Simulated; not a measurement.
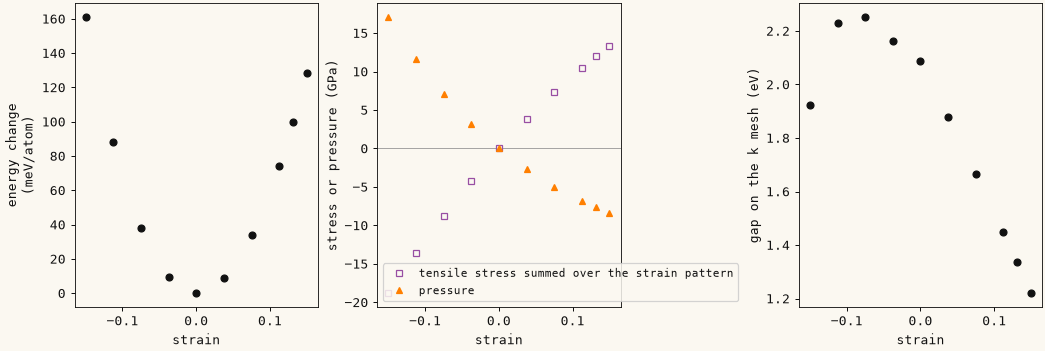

Method: homogeneous strain of a crystal along one Voigt pattern with engineering shear, fractional coordinates fixed, by plane-wave density functional theory with PAW datasets, free energies less that of the undisturbed cell, pressure positive in compression; scalar-relativistic. Level: PBEsol, no spin polarisation.

wave cutoff 420 eV; k mesh 10×10×10; occupations Gaussian; smearing width 0.05 eV; k shift (0, 0, 0) (mesh steps); start relaxed; strain pattern (0, 0, 1, 0, 0, 0) (xx yy zz yz xz xy with engineering shear).

Starting cell:
```
CELL_PARAMETERS angstrom
0.00000 2.67826 2.67826
2.67826 0.00000 2.67826
2.67826 2.67826 0.00000
ATOMIC_POSITIONS crystal
Zn 0.00000 0.00000 0.00000
S 0.75000 0.75000 0.75000
```

**Figure.** Energy change, tensile stress summed over the strain pattern, pressure and gap on the k mesh against strain for ZnS, space group F-43m (No. 216).

The energy rises on both sides of the starting structure, which is therefore a minimum along this path. The energy change is 161 meV/atom at strain −0.1500 and 128 meV/atom at 0.1500; the lowest computed point is at strain 0.0000 (0 meV/atom), and no other minimum shows. The tensile stress summed over the strain pattern rises from −18.8 GPa at strain −0.1500 to 13.4 GPa at 0.1500, and changes sign near 0.000. The pressure falls from 17.1 GPa at strain −0.1500 to −8.3 GPa at 0.1500, and changes sign near 0.000. The gap on the k mesh stays open and runs from 1.925 eV at strain −0.1500 to 1.220 eV at 0.1500, with its largest value, 2.251 eV, at −0.0750.

Timing: 10 of the runs behind this (PBEsol single point; inputs of 2 atoms) took 3.3 to 6.1 s of wall time each (median 5.2 s), on one thread of Arm Neoverse V2. Launch command: `dft run input.yaml --threads 1 --pin off --max-ram 2560MiB --backend cpu --events-out ev --progress --plain --runs-dir out`. The hosts were shared with other jobs. The program was a development build.
